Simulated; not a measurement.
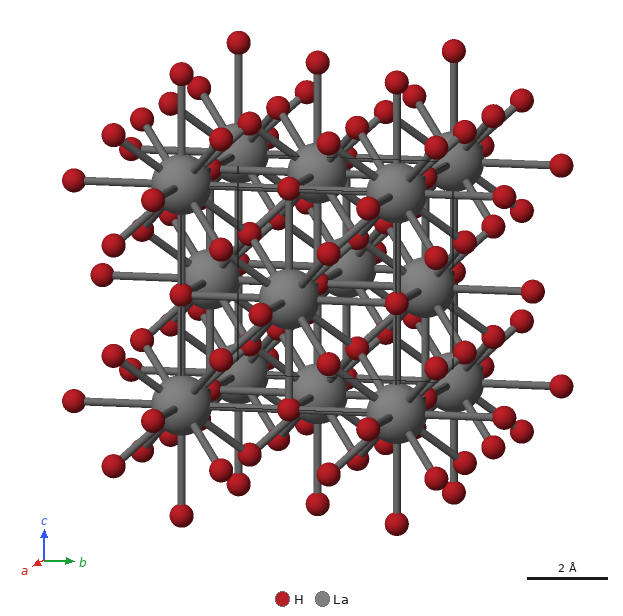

Structure drawing (ball-and-stick), viewed slightly off an axis. The drawn cell (a repeat of the simulation cell) is drawn as a box. A few atoms beyond the faces are included. Cell: a = 5.564 Å, b = 5.564 Å, c = 5.578 Å, α = 90.00°, β = 90.00°, γ = 90.00°.

- The solid is LaH3.
- Within 0.01 Å the space group is Fm-3m (No. 225), face-centred cubic: D0₃ (BiF₃ or Fe₃Al type).
- In the cell are 4 La, 12 H, which makes 4 formula units.
- Each La has 14 H at about 2.4 to 2.8 Å.
- The bonds build a three-dimensional framework.

Starting structure: a structure listed in the Materials Project. Atoms and cell were optimised with the program, DFT PBE, scalar-relativistic, plane waves, PAW.

Cost: the PBE cell relaxation behind this (4 atoms in its input) took 0.98 s of wall time on 8 threads of Intel Xeon Platinum 8559C (Emerald Rapids), with a peak memory of 0.51 GiB. The host was shared, and the program was a development build.
